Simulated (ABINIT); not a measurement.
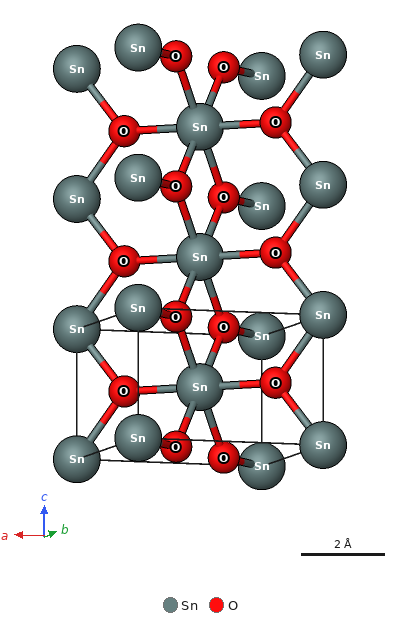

**Figure 1.** The starting structure (ball-and-stick view of the cell of the calculation, repeated 1 × 1 × 3, seen at an oblique angle).

# Geometry relaxation, with input and output: SnO2 (part 1 of 3)

System: SnO2 (P4₂/mnm, 6 atoms in the cell).
Method: Kohn-Sham DFT of a periodic cell, PBE, JTH PAW PBE v2.0, no spin polarisation (ABINIT 10.8.3).

The structure derives from an entry of the Crystallography Open Database.

## What the program printed
```
.Version 10.8.3 of ABINIT
 Symmetries : space group P4_2/m n m (#136); Bravais tP (primitive tetrag.)
================================================================================
 Values of the parameters that define the memory need of the present run
     intxc =       0    ionmov =       2      iscf =      17    lmnmax =      18
     lnmax =       6     mgfft =      45  mpssoang =       3    mqgrid =    3001
     natom =       6  nloc_mem =       2    nspden =       1   nspinor =       1
    nsppol =       1      nsym =      16    n1xccc =       1    ntypat =       2
    occopt =       3   xclevel =       2
       mpw =        3220          nfft =       60750          nkpt =           9
 PAW method is used; the additional fine FFT grid is defined by:
   mgfftf=        60    nfftf =    144000
================================================================================
================================================================================

--------------------------------------------------------------------------------
------------- Echo of variables that govern the present computation ------------
--------------------------------------------------------------------------------
 -outvars: echo values of preprocessed input variables --------
            acell      8.9535223846E+00  8.9535223846E+00  6.0216123002E+00 Bohr
              amu      1.18710000E+02  1.59994000E+01
          chkprim           0
      chksymtnons           0
          dilatmx      1.08000000E+00
             ecut      2.30000000E+01 Hartree
           ecutsm      5.00000000E-01 Hartree
           ionmov           2
              ixc          11
         kptrlatt        3    0    0      0    3    0      0    0    4
          kptrlen      2.40864492E+01
            natom           6
            nband          32
            ngfft          45      45      30
          ngfftdg          60      60      40
             nkpt           9
            nstep         100
             nsym          16
            ntime          60
           ntypat           2
           occopt           3
          optcell           2
        pawecutdg      4.50000000E+01 Hartree
          pawovlp     -1.0000000000E+00
         pawxcdev           0
           prtden           0
        prtebands           0
           prteig           0
            prtwf           0
          spgroup         136
        strtarget     -3.39893100E-04 -3.39893100E-04 -3.39893100E-04
                       0.00000000E+00  0.00000000E+00  0.00000000E+00
           tolmxf      5.00000000E-04
           tolsym      1.00000000E-06
           tolvrs      1.00000000E-09
           tsmear      1.83746611E-03 Hartree
            typat      1  1  2  2  2  2
           useylm           1
           xangst      2.3689999992E+00  2.3689999992E+00  1.5932499995E+00
                      -8.1375190925E-10 -8.1375190925E-10 -5.2985843976E-10
                       3.8240397990E+00  9.1396019936E-01  1.5932499995E+00
                       3.2829601994E+00  3.2829601994E+00 -5.2985843976E-10
                       9.1396019936E-01  3.8240397990E+00  1.5932499995E+00
                       1.4550397990E+00  1.4550397990E+00 -5.2985843976E-10
            xcart      4.4767611907E+00  4.4767611907E+00  3.0108061491E+00
                      -1.5377682429E-09 -1.5377682429E-09 -1.0012873367E-09
                       7.2263879147E+00  1.7271344668E+00  3.0108061491E+00
                       6.2038956591E+00  6.2038956591E+00 -1.0012873367E-09
                       1.7271344668E+00  7.2263879147E+00  3.0108061491E+00
                       2.7496267224E+00  2.7496267224E+00 -1.0012873367E-09
             xred      4.9999999983E-01  4.9999999983E-01  4.9999999983E-01
                      -1.7175008638E-10 -1.7175008638E-10 -1.6628226573E-10
                       8.0709999979E-01  1.9289999987E-01  4.9999999983E-01
                       6.9289999987E-01  6.9289999987E-01 -1.6628226573E-10
                       1.9289999987E-01  8.0709999979E-01  4.9999999983E-01
                       3.0709999979E-01  3.0709999979E-01 -1.6628226573E-10
            znucl       50.00000    8.00000

================================================================================

 chkinp: Checking input parameters for consistency.

================================================================================
== DATASET  1 ==================================================================

--- !DatasetInfo
iteration_state: {dtset: 1, }
dimensions: {natom: 6, nkpt: 9, mband: 32, nsppol: 1, nspinor: 1, nspden: 1, mpw: 3220, }
cutoff_energies: {ecut:  23.0, pawecutdg:  45.0, }
electrons: {nelect:   5.20000000E+01, charge:   0.00000000E+00, occopt:   3.00000000E+00, tsmear:   1.83746611E-03, }
meta: {optdriver: 0, ionmov: 2, optcell: 2, iscf: 17, paral_kgb: 0, }
...

 Exchange-correlation functional for the present dataset will be:
  GGA: Perdew-Burke-Ernzerhof functional - ixc=11
  J.P.Perdew, K.Burke, M.Ernzerhof, PRL 77, 3865 (1996)

 Real(R)+Recip(G) space primitive vectors, cartesian coordinates (Bohr,Bohr^-1):
 R(1)=  8.9535224  0.0000000  0.0000000  G(1)=  0.1116879  0.0000000  0.0000000
 R(2)=  0.0000000  8.9535224  0.0000000  G(2)=  0.0000000  0.1116879  0.0000000
 R(3)=  0.0000000  0.0000000  6.0216123  G(3)=  0.0000000  0.0000000  0.1660685
 Unit cell volume ucvol=  4.8272594E+02 bohr^3
 Angles (23,13,12)=  9.00000000E+01  9.00000000E+01  9.00000000E+01 degrees

 Coarse grid specifications (used for wave-functions):

 getcut: wavevector=  0.0000  0.0000  0.0000  ngfft=  45  45  30
         ecut(hartree)=     26.827   => boxcut(ratio)=   2.10769

 Fine grid specifications (used for densities):

 getcut: wavevector=  0.0000  0.0000  0.0000  ngfft=  60  60  40
         ecut(hartree)=     52.488   => boxcut(ratio)=   2.03682

--- Pseudopotential description ------------------------------------------------
- pspini: atom type   1  psp file is ./Sn.GGA_PBE-JTH.xml
 Pseudopotential format is: paw10
 basis_size (lnmax)=  6 (lmn_size= 18), orbitals=   0   0   1   1   2   2
 Spheres core radius: rc_sph= 2.51086398
 Shapefunction is BESSEL type: shapef(r,l)=aa(1,l)*jl(q(1,l)*r)+aa(2,l)*jl(q(2,l)*r)
 Radius for shape functions =  1.40702157
 Compensation charge density is not taken into account in XC energy/potential

- pspini: atom type   2  psp file is ./O.GGA_PBE-JTH.xml
 Pseudopotential format is: paw10
 basis_size (lnmax)=  4 (lmn_size=  8), orbitals=   0   0   1   1
 Spheres core radius: rc_sph= 1.41465230
 Shapefunction is SIN type: shapef(r)=[sin(pi*r/rshp)/(pi*r/rshp)]**2
 Radius for shape functions =  1.20231231
 Compensation charge density is not taken into account in XC energy/potential

   3.63013204E+03                                ecore*ucvol(ha*bohr**3)
--------------------------------------------------------------------------------

================================================================================

=== [ionmov= 2] Broyden-Fletcher-Goldfarb-Shanno method (forces)
================================================================================

--- Iteration: ( 1/60) Internal Cycle: (1/1)
--------------------------------------------------------------------------------

---SELF-CONSISTENT-FIELD CONVERGENCE--------------------------------------------

--- !BeginCycle
iteration_state: {dtset: 1, itime: 1, icycle: 1, }
solver: {iscf: 17, nstep: 100, nline: 4, wfoptalg: 10, }
tolerances: {tolvrs: 1.00E-09, }
...

     iter   Etot(hartree)      deltaE(h)  residm     nres2
 ETOT  1  -203.86571933728    -2.039E+02 4.072E-01 6.932E+01
 ETOT  2  -204.09071901144    -2.250E-01 3.682E-02 2.078E+01
 ETOT  3  -204.07115950662     1.956E-02 4.121E-03 1.630E+00
 ETOT  4  -204.07147595339    -3.164E-04 6.494E-03 4.563E-02
 ETOT  5  -204.07146869490     7.258E-06 2.208E-03 4.561E-03
 ETOT  6  -204.07147970382    -1.101E-05 3.176E-03 7.580E-05
 ETOT  7  -204.07148005079    -3.470E-07 1.064E-03 1.464E-05
 ETOT  8  -204.07148015929    -1.085E-07 1.874E-03 1.582E-06
 ETOT  9  -204.07148016097    -1.685E-09 5.906E-04 2.123E-07
 ETOT 10  -204.07148016125    -2.744E-10 9.000E-04 1.603E-08
 ETOT 11  -204.07148016125    -1.052E-12 4.084E-04 3.244E-09
 ETOT 12  -204.07148016125    -6.992E-12 6.121E-04 1.403E-10

 At SCF step   12       nres2   =  1.40E-10 < tolvrs=  1.00E-09 =>converged.

 Cartesian components of stress tensor (hartree/bohr^3)
  sigma(1 1)= -3.15012175E-04  sigma(3 2)=  0.00000000E+00
  sigma(2 2)= -3.15012175E-04  sigma(3 1)=  0.00000000E+00
  sigma(3 3)= -4.10219191E-04  sigma(2 1)=  0.00000000E+00

--- !ResultsGS
iteration_state: {dtset: 1, itime: 1, icycle: 1, }
comment   : Summary of ground state results
lattice_vectors:
- [  8.9535224,   0.0000000,   0.0000000, ]
- [  0.0000000,   8.9535224,   0.0000000, ]
- [  0.0000000,   0.0000000,   6.0216123, ]
lattice_lengths: [   8.95352,    8.95352,    6.02161, ]
lattice_angles: [ 90.000,  90.000,  90.000, ] # degrees, (23, 13, 12)
lattice_volume:   4.8272594E+02
convergence: {deltae: -6.992E-12, res2:  1.403E-10, residm:  6.121E-04, diffor: null, }
etotal    :  -2.04071480E+02
entropy   :   0.00000000E+00
fermie    :   2.14571677E-01
cartesian_stress_tensor: # hartree/bohr^3
- [ -3.15012175E-04,   0.00000000E+00,   0.00000000E+00, ]
- [  0.00000000E+00,  -3.15012175E-04,   0.00000000E+00, ]
- [  0.00000000E+00,   0.00000000E+00,  -4.10219191E-04, ]
pressure_GPa:   1.0202E+01
xred      :
- [  5.0000E-01,   5.0000E-01,   5.0000E-01, Sn]
- [ -1.7175E-10,  -1.7175E-10,  -1.6628E-10, Sn]
- [  8.0710E-01,   1.9290E-01,   5.0000E-01,  O]
- [  6.9290E-01,   6.9290E-01,  -1.6628E-10,  O]
- [  1.9290E-01,   8.0710E-01,   5.0000E-01,  O]
- [  3.0710E-01,   3.0710E-01,  -1.6628E-10,  O]
cartesian_forces: # hartree/bohr
- [ -0.00000000E+00,   1.44560290E-19,  -0.00000000E+00, ]
- [ -0.00000000E+00,   1.44560290E-19,  -0.00000000E+00, ]
- [ -3.57691230E-03,   3.57691230E-03,  -0.00000000E+00, ]
- [  3.57691230E-03,   3.57691230E-03,  -0.00000000E+00, ]
- [  3.57691230E-03,  -3.57691230E-03,  -0.00000000E+00, ]
- [ -3.57691230E-03,  -3.57691230E-03,  -0.00000000E+00, ]
force_length_stats: {min:   1.44560290E-19, max:   5.05851789E-03, mean:   3.37234526E-03, }
...

 Integrated electronic density in atomic spheres:
 ------------------------------------------------
 Atom  Sphere_radius  Integrated_density
    1        2.51086         12.20140130
    2        2.51086         12.20140130
    3        1.41465          4.60016021
    4        1.41465          4.60016021
    5        1.41465          4.60016021
    6        1.41465          4.60016021

---OUTPUT-----------------------------------------------------------------------

 Cartesian coordinates (xcart) [bohr]
  4.47676119073777E+00  4.47676119073777E+00  3.01080614910129E+00
 -1.53776824290853E-09 -1.53776824290853E-09 -1.00128733665256E-09
  7.22638791470054E+00  1.72713446677500E+00  3.01080614910129E+00
  6.20389565905054E+00  6.20389565905054E+00 -1.00128733665256E-09
  1.72713446677500E+00  7.22638791470054E+00  3.01080614910129E+00
  2.74962672242500E+00  2.74962672242500E+00 -1.00128733665256E-09
 Reduced coordinates (xred)
  4.99999999828250E-01  4.99999999828250E-01  4.99999999833718E-01
 -1.71750086375155E-10 -1.71750086375155E-10 -1.66282265734452E-10
  8.07099999791073E-01  1.92899999865427E-01  4.99999999833718E-01
  6.92899999865427E-01  6.92899999865427E-01 -1.66282265734452E-10
  1.92899999865427E-01  8.07099999791073E-01  4.99999999833718E-01
  3.07099999791073E-01  3.07099999791073E-01 -1.66282265734452E-10
 Cartesian forces (fcart) [Ha/bohr]; max,rms= 3.57691E-03 2.38461E-03 (free atoms)
 -0.00000000000000E+00  1.44560289664734E-19 -0.00000000000000E+00
 -0.00000000000000E+00  1.44560289664734E-19 -0.00000000000000E+00
 -3.57691230447537E-03  3.57691230447537E-03 -0.00000000000000E+00
  3.57691230447537E-03  3.57691230447537E-03 -0.00000000000000E+00
  3.57691230447537E-03 -3.57691230447537E-03 -0.00000000000000E+00
 -3.57691230447537E-03 -3.57691230447537E-03 -0.00000000000000E+00
 Gradient of E wrt nuclear positions in reduced coordinates (gred)
 -0.00000000000000E+00 -1.29432378943038E-18 -0.00000000000000E+00
 -0.00000000000000E+00 -1.29432378943038E-18 -0.00000000000000E+00
  3.20259643856964E-02 -3.20259643856964E-02 -0.00000000000000E+00
 -3.20259643856964E-02 -3.20259643856964E-02 -0.00000000000000E+00
 -3.20259643856964E-02  3.20259643856964E-02 -0.00000000000000E+00
  3.20259643856964E-02  3.20259643856964E-02  0.00000000000000E+00
 Scale of Primitive Cell (acell) [bohr]
  8.95352238455107E+00  8.95352238455107E+00  6.02161230020515E+00
 Real space primitive translations (rprimd) [bohr]
  8.95352238455107E+00  0.00000000000000E+00  0.00000000000000E+00
  0.00000000000000E+00  8.95352238455107E+00  0.00000000000000E+00
  0.00000000000000E+00  0.00000000000000E+00  6.02161230020515E+00
 Unitary Cell Volume (ucvol) [Bohr^3]=  4.82725940759573E+02
 Angles (23,13,12)= [degrees]
  9.00000000000000E+01  9.00000000000000E+01  9.00000000000000E+01
 Lengths [Bohr]
  8.95352238455107E+00  8.95352238455107E+00  6.02161230020515E+00
 Stress tensor in cartesian coordinates (strten) [Ha/bohr^3]
 -3.15012174918921E-04  0.00000000000000E+00  0.00000000000000E+00
  0.00000000000000E+00 -3.15012174918921E-04  0.00000000000000E+00
  0.00000000000000E+00  0.00000000000000E+00 -4.10219191006320E-04
 Total energy (etotal) [Ha]= -2.04071480161254E+02

--- Iteration: ( 2/60) Internal Cycle: (1/1)
--------------------------------------------------------------------------------

---SELF-CONSISTENT-FIELD CONVERGENCE--------------------------------------------

--- !BeginCycle
iteration_state: {dtset: 1, itime: 2, icycle: 1, }
solver: {iscf: 17, nstep: 100, nline: 4, wfoptalg: 10, }
tolerances: {tolvrs: 1.00E-09, }
...
```

Launch command: `abinit run.abi > log 2>&1`.
